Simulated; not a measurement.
Na₂Te

The calculation's input:

```
crystal:
  lattice:
    - [0.0, 3.54729, 3.54729]
    - [3.54729, 0.0, 3.54729]
    - [3.54729, 3.54729, 0.0]
  atoms:
    - { symbol: Na, position: [0.25, 0.25, 0.25] }
    - { symbol: Na, position: [0.75, 0.75, 0.75] }
    - { symbol: Te, position: [0.0, 0.0, 0.0] }
basis:
  ecutwfc: 500
kpoints:
  mp_grid: { grid: [6, 6, 6] }
hamiltonian:
  xc: r2scan
scf:
  occupations: { method: gaussian, width: 0.05 }
output:
  forces: true
  stress: true
  eigenvalues: true
  write_density: true
  write_potential: true
  elf: true
  volumetric_format: npy
```

Command:

```sh
dft run input.yaml --threads 1 --pin off --max-ram 2560MiB --backend cpu --events-out ev --progress --plain --runs-dir out
```

Below, planes, directions and counts refer to the conventional cell (a = 7.09 Å, b = 7.09 Å, c = 7.09 Å, α = 90.00°, β = 90.00°, γ = 90.00°).

Space group Fm-3m; changed on purpose from its base cell (strain -0.030 along x and y, -0.030 along z, atoms carried along).

Computed with an electronic-structure code, DFT r2SCAN, scalar-relativistic, plane waves, PAW.

**What will maps of the valence pseudo-density and electron localisation function show?**

Na–Te (3.07 Å): ρ at the midpoint is about 0.17 e/Å³; the ELF peaks at about 0.75 in the valence shell of Te, 1.4 Å from its nucleus, and is about 0.70 at the midpoint.

**Does the calculation make it a metal, or give it a gap?**

It is gapped, with a Kohn–Sham gap of 2.9 eV on the k-point mesh (the band edges may lie off the mesh, which would make the gap smaller).

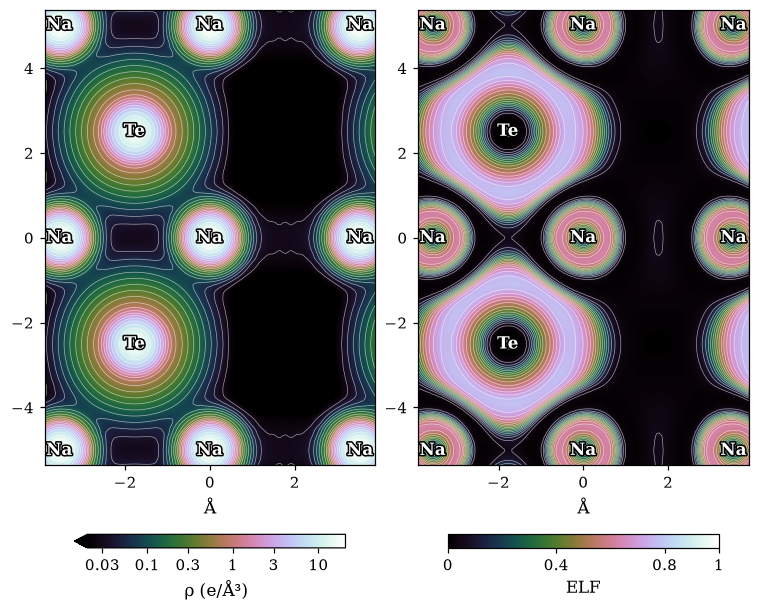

Computed valence pseudo-density and electron localisation function on the (101) plane of the conventional cell, in this order. 

The density is the valence pseudo-density of a PAW calculation; it isn't the true density close to the nuclei.

Time and hardware: the r2SCAN single point behind this (3 atoms in its input) needed 4.5 s of wall time on one thread of virtual AMD Turin (Zen 5), with a peak memory of 0.65 GiB. The host was shared, and the program was a development build.
